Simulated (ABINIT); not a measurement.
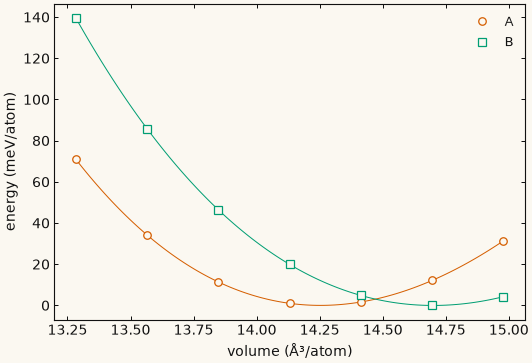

The figure compares two calculations of the energy against volume, each curve from its own zero. The first is for PIr₂, space group Fm-3m (No. 225).

The cell holds 3 atoms.

Calculation (ABINIT 10.8.3): plane-wave DFT, no spin polarisation; energies at scaled volumes of the given cell, shape and fractions fixed, counted from the fit's minimum, third-order Birch-Murnaghan fit. Level: RPBE.

- k mesh: 8×8×8
- occupations: Fermi–Dirac
- smearing width: 0.05 eV
- potentials: JTH PAW PBE v2.0
- wave cutoff: 544.2 eV
- program settings: ecut fine grid 1088.46 eV

In the second, the level changes from RPBE to WC.

Which of A and B is the second calculation, and what did the change do?

A. The equilibrium volume falls from 14.70 to 14.25 Å³/atom (−3.1 %) and the bulk modulus rises from 268 to 300 GPa (+12 %).

For both, limits of the calculation: pressures at fixed basis lie under the slope of the energies.

V0 and the bulk modulus come from third-order Birch–Murnaghan fits.

Wall times with 3 atoms in the input: WC equation of state, 3.2 min; RPBE equation of state, 3.2 min. They ran on one thread of Arm Neoverse V1. Launch command: `abinit run.abi > log 2>&1`. This isn't a like-for-like benchmark. The hosts were shared with other jobs.
